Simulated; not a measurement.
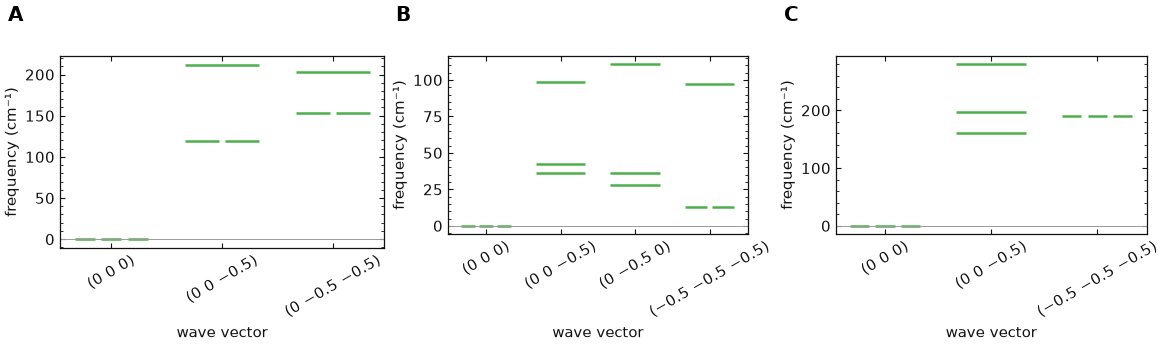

Each panel shows the phonon frequencies at several wave vectors (in fractions of the reciprocal vectors of the given cell) for one of these solids: Ir, Fm-3m (No. 225), 13.8 Å³/atom; Mo, Im-3m (No. 229), 15.0 Å³/atom; Sn, I4/mmm (No. 139), 26.0 Å³/atom.

How it was computed, with an electronic-structure code: harmonic phonon frequencies at the irreducible points of a q mesh with atoms at rest in the given cell, q in fractions of the reciprocal cell vectors, no long-range term at q = 0, imaginary frequencies are negative, the first points where there are many; plane waves with PAW datasets. Level: PBEsol, no spin polarisation.

> Match the panels to the solids.

A is Ir (modes from 0.0 to 212.0 cm⁻¹); B is Sn (modes from 0.0 to 110.9 cm⁻¹); C is Mo (modes from 0.0 to 280.2 cm⁻¹).

For Ir, limits of the calculation: metal sensitive to the k mesh.

For Mo, limits of the calculation: metal sensitive to the k mesh.

For Sn, limits of the calculation: levels loosely converged; metal sensitive to the k mesh; vibrations at or below zero.

Timing: 3 timed runs behind this (PBEsol phonon) took 31 s to 4 min of wall time each, on one thread of various AMD EPYC and Intel Xeon processors. The hosts were shared, so the times are rough. The program was a development build.
